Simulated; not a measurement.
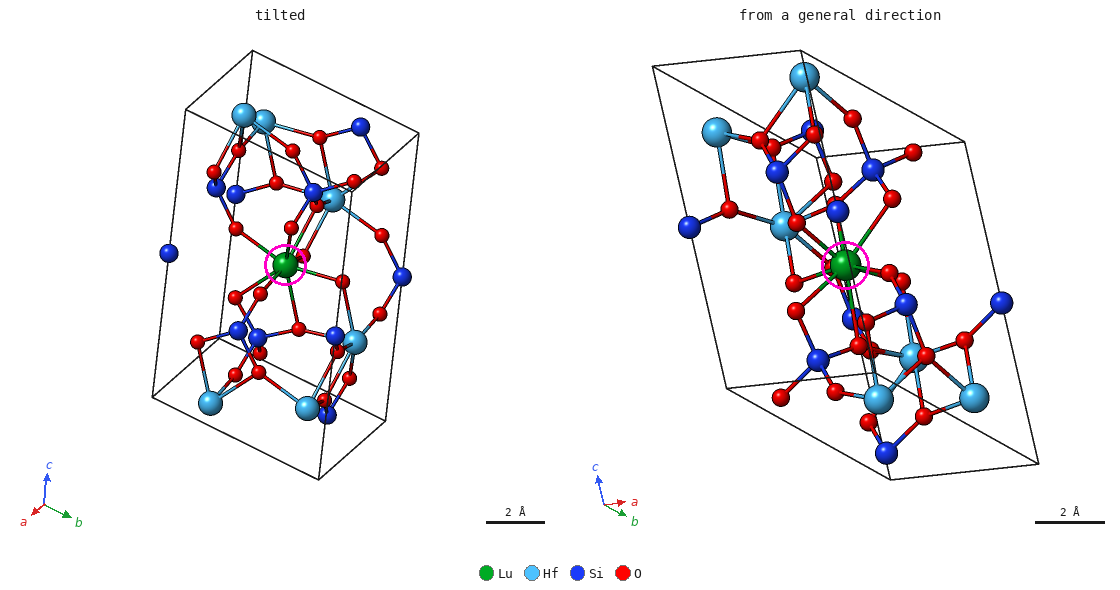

A ball-and-stick rendering, viewed slightly off an axis and from a general direction. One supercell is framed, with atoms on its boundary repeated. The host is HfSiO₄, in a cell of 36 sites, and the cell carries a charge of -1. A ring marks the defect's site.

What kind of defect was put in?

Answer. Lutetium on a hafnium site (a substitutional impurity). It is bonded to eight O at about 2.2 to 2.4 Å. Some metal-metal contacts may not be counted.

The atoms were relaxed in the host's cell with the program, DFT PBE, scalar-relativistic, plane waves, PAW.

Run time: the PBE relaxation behind this (36 atoms in its input) took 17 s on 8 threads of Arm Neoverse V2, with a peak memory of 1.7 GiB. The machine was shared, so the time is rough. The program was a development build.
